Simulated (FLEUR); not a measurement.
## CdSe: 7 runs along one coordinate

System: CdSe (2 atoms in the cell).
Method: Kohn-Sham DFT of a periodic cell, PBEsol, all-electron, no spin polarisation (FLEUR MaX-R8.1 (later development tree)).

The 7 runs differ only in the geometry, by an even scaling of the cell at fixed fractional positions. The structure derives from a Materials Project entry.

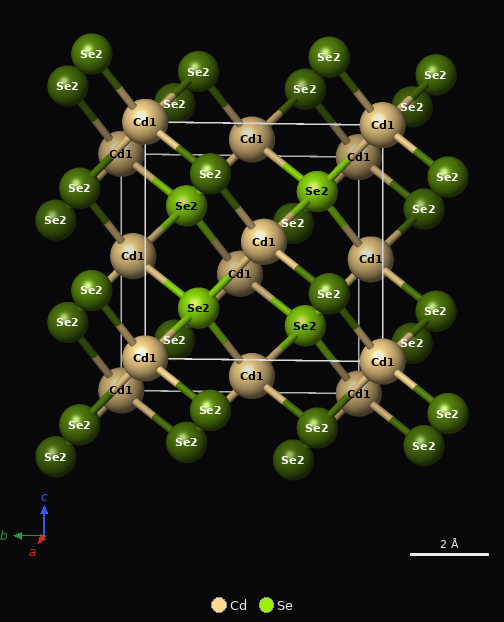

Figure 1. The structure of run 4 (ball-and-stick view of the cell 4 times as large as that of the calculation, set on its symmetry axes, seen at an oblique angle; neighbours outside the cell are drawn fainter; atoms are numbered from 1 in the order of the input). An atom can appear more than once, as a periodic image.

**Input of run 4**
```
<?xml version="1.0" encoding="UTF-8" standalone="no"?>
<fleurInput fleurInputVersion="0.39">
   <comment>
      CdSe                                                                                                
   </comment>
   <calculationSetup>
      <cutoffs Kmax="4.73" Gmax="14.7" GmaxXC="14.7" numbands="0"/>
      <scfLoop itmax="60" minDistance="0.00001" maxIterBroyd="15" imix="Anderson" alpha="0.05" precondParam="0.0" spinf="2.0" sdNocoIR="T"/>
      <coreElectrons ctail="T" frcor="F" kcrel="0" coretail_lmax="0"/>
      <xcFunctional name="PBEs" relativisticCorrections="F"/>
      <magnetism jspins="1"/>
      <soc l_soc="F" theta="0.0" phi="0.0" spav="F"/>
      <expertModes spex="0" secvar="F"/>
      <geometryOptimization l_f="F" forcealpha="1.0" forcemix="BFGS" epsdisp="0.00001" epsforce="0.00001"/>
      <ldaU l_linMix="F" mixParam="0.05" spinf="1.0"/>
   </calculationSetup>
   <cell>
      <bzIntegration valenceElectrons="36.0" mode="hist" fermiSmearingEnergy="0.00183747">
         <kPointListSelection listName="default-1"/>
         <!-- k-points included here -->
         <xi:include xmlns:xi="http://www.w3.org/2001/XInclude" href="kpts.xml"> </xi:include>
      </bzIntegration>
      <!-- symmetry operations included here -->
      <xi:include xmlns:xi="http://www.w3.org/2001/XInclude" href="sym.xml"> </xi:include>
      <bulkLattice scale="1.0">
         <bravaisMatrix>
            <row-1>    0.0000000000000000     5.8019716936013745     5.8019716936013745</row-1>
            <row-2>    5.8019716936013745     0.0000000000000000     5.8019716936013745</row-2>
            <row-3>    5.8019716936013745     5.8019716936013745     0.0000000000000000</row-3>
         </bravaisMatrix>
      </bulkLattice>
   </cell>
   <atomSpecies>
      <species name="Cadmium (Cd)" element="Cd" atomicNumber="48">
         <mtSphere radius="2.44" gridPoints="833" logIncrement="0.015"/>
         <atomicCutoffs lmax="10" lnonsphr="10"/>
         <electronConfig flipSpins="F">
            <coreConfig>(1s1/2) (2s1/2) (2p1/2) (2p3/2) (3s1/2) (3p1/2) (3p3/2) (3d3/2) (3d5/2)</coreConfig>
            <valenceConfig>(4s1/2) (4p1/2) (4p3/2) (5s1/2) (4d3/2) (4d5/2)</valenceConfig>
         </electronConfig>
         <energyParameters s="5" p="5" d="4" f="4"/>
         <lo type="SCLO" l="0" n="4" eDeriv="0"/>
         <lo type="SCLO" l="1" n="4" eDeriv="0"/>
         <lo type="SCLO" l="1" n="4" eDeriv="1"/>
         <lo type="SCLO" l="2" n="4" eDeriv="2"/>
         <lo type="SCLO" l="3" n="4" eDeriv="2"/>
      </species>
      <species name="Selenium (Se)" element="Se" atomicNumber="34">
         <mtSphere radius="2.07" gridPoints="707" logIncrement="0.018"/>
         <atomicCutoffs lmax="9" lnonsphr="9"/>
         <electronConfig flipSpins="F">
            <coreConfig>(1s1/2) (2s1/2) (2p1/2) (2p3/2) (3s1/2) (3p1/2) (3p3/2)</coreConfig>
            <valenceConfig>(3d3/2) (3d5/2) (4s1/2) (4p1/2) (4p3/2)</valenceConfig>
            <stateOccupation state="(4p1/2)" spinUp="0.666667" spinDown="0.666667"/>
            <stateOccupation state="(4p3/2)" spinUp="1.333333" spinDown="1.333333"/>
         </electronConfig>
         <energyParameters s="4" p="4" d="4" f="4"/>
         <lo type="SCLO" l="2" n="3" eDeriv="0"/>
         <lo type="SCLO" l="0" n="4" eDeriv="2"/>
         <lo type="SCLO" l="1" n="4" eDeriv="2"/>
         <lo type="SCLO" l="3" n="4" eDeriv="2"/>
      </species>
   </atomSpecies>
   <atomGroups>
      <atomGroup species="Cadmium (Cd)">
         <relPos label="                   1">.0000000000 .0000000000 .0000000000</relPos>
         <force calculate="T" relaxXYZ="TTT"/>
      </atomGroup>
      <atomGroup species="Selenium (Se)">
         <relPos label="                   2">1.000/4.000 1.000/4.000 1.000/4.000</relPos>
         <force calculate="T" relaxXYZ="TTT"/>
      </atomGroup>
   </atomGroups>
   <output dos="F" band="F" slice="F">
      <checks vchk="F" cdinf="F"/>
      <bandDOS minEnergy="-.5*Htr" maxEnergy="0.5*Htr" sigma="0.015" storeEVData="T"/>
      <vacuumDOS vacdos="F" integ="F" star="F" nstars="0" locx1="0.0" locy1="0.0" locx2="0.0" locy2="0.0" nstm="0" tworkf="0.0"/>
      <unfoldingBand unfoldBand="F" supercellX="1" supercellY="1" supercellZ="1"/>
      <plotting iplot="0" polar="F">
         <plot TwoD="T" vec1="  1.0  0.0  0.0" vec2="  0.0  1.0  0.0" vec3="  0.0  0.0  1.0" zero="  0.0  0.0  0.0" file="plot"/>
      </plotting>
      <chargeDensitySlicing numkpt="0" minEigenval="0.0" maxEigenval="0.0" nnne="0" pallst="F"/>
      <specialOutput eonly="F"/>
      <moessbauerParams electricFieldGradient="T" isomerShift="T" coreHyperfine="T" valenceHyperfine="T"/>
      <magneticCircularDichroism mcd="F" energyLo="-10.0" energyUp="0.0"/>
   </output>
  <!-- We include the file relax.xml here to enable relaxations (see documentation) -->
  <xi:include xmlns:xi="http://www.w3.org/2001/XInclude" href="relax.xml"> <xi:fallback/> </xi:include>
</fleurInput>
```

Command:
```bash
inpgen -f crystal.txt -profile fastHighL; fleur_MPI
```

Lattice vectors (Å) and fractional positions of run 4:
```
   0.000000    3.070271    3.070271
   3.070271    0.000000    3.070271
   3.070271    3.070271    0.000000
Cd  0.000000  0.000000  0.000000
Se  0.250000  0.250000  0.250000
```

Run 3 has the same physical settings and fractional positions; its lattice vectors (Å) are:
```
   0.000000    3.049665    3.049665
   3.049665    0.000000    3.049665
   3.049665    3.049665    0.000000
```

**Results, with one run withheld**

| run | volume per atom (Å³) | free energy per atom, from the lowest run given (meV) | gap on the mesh (eV) |
| --- | --- | --- | --- |
| 1 | 27.206 | 4.54 | 0.55 |
| 2 | 27.784 | 0.00 | 0.50 |
| 3 | 28.363 | ? | ? |
| 4 | 28.942 | 2.88 | 0.43 |
| 5 | 29.521 | 9.48 | 0.39 |
| 6 | 30.100 | 18.99 | 0.35 |
| 7 | 30.679 | 31.08 | 0.31 |

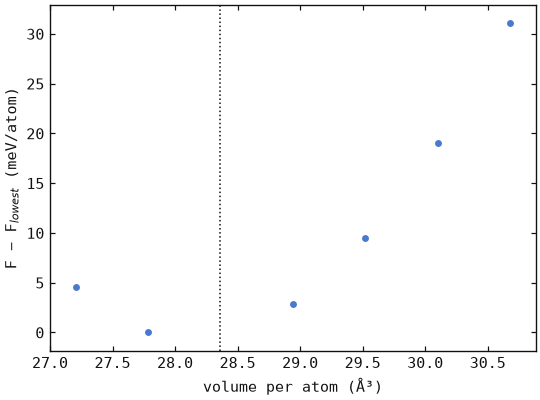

Figure 2. Free energy per atom of the runs given; the dotted line marks run 3.

Estimate the energy of run 3 from the others.

A cubic polynomial in V^(−2/3) (the Birch–Murnaghan form), fitted to the 6 runs given, misses them by at most 0.01 meV per atom. With x = V^(−2/3) − 0.10595 Å⁻², it reads F = 3.3787 − 3768.7 x + 8.605e+05 x² + 3.0272e+06 x³ (meV per atom). At run 3 it gives −0.41 meV per atom, and the run itself gives −0.38. The fit has its minimum at 28.130 Å³ per atom, where V d²F/dV² gives 52.1 GPa: the bulk modulus at this level, since symmetry fixes the shape and the positions. The gap on the mesh goes, without turning, from 0.55 eV in run 1 to 0.31 eV in run 7; run 3 has 0.46 eV. These are gaps of this functional on this mesh, which can miss the band edges; they aren't the measured gap.

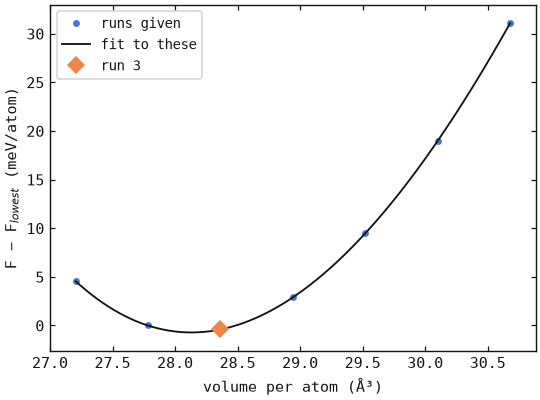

Figure 3. The fit and the withheld run.

**Output (run 3)**
```
Welcome to FLEUR        (www.flapw.de)
      MaX-Release 8.1          (www.max-centre.eu)

 ========== k-point set info ==========
 Selected k-point list: default-1
 k-point list type: mesh
 8 x 8 x 8
 Number of k points: 29

 ------------Calculation Setup---------------------------
 Number of MPI-tasks      :            1
 Number of PE/node        :            1
 Number of OMP-threads    :            1
 Most efficient MPI parallelization for:
           1          29
 Additional eigenvalue parallelization possible
 Number of basis functions:          771
 Approximate size of matrices (H+S) per k-point:         0.018 GB
 --------------------------------------------------------

 Iteration:     1   Distance:       5.92631711 me/bohr^3

 Iteration:     2   Distance:       5.36120457 me/bohr^3

 Iteration:     3   Distance:       3.15962599 me/bohr^3

 Iteration:     4   Distance:       1.13335763 me/bohr^3

 Iteration:     5   Distance:       0.87924437 me/bohr^3

 Iteration:     6   Distance:       0.14751492 me/bohr^3

 Iteration:     7   Distance:       0.07045133 me/bohr^3

 Iteration:     8   Distance:       0.05351959 me/bohr^3

 Iteration:     9   Distance:       0.00529357 me/bohr^3

 Iteration:    10   Distance:       0.00529129 me/bohr^3

 Iteration:    11   Distance:       0.00090922 me/bohr^3

 Iteration:    12   Distance:       0.00022796 me/bohr^3

 Iteration:    13   Distance:       0.00015178 me/bohr^3

 Iteration:    14   Distance:       0.00000697 me/bohr^3

 ********************************************************************
 Run finished successfully
 Stop message:
   all done
 ********************************************************************
```

Wall times with 2 atoms in the input: PBEsol equation of state (6 runs), 3.2 to 4.7 min each; PBEsol single point, 4.2 min. They ran on one thread of Arm Neoverse V2. The times give a sense of scale, and aren't a controlled comparison. The hosts were shared with other jobs.
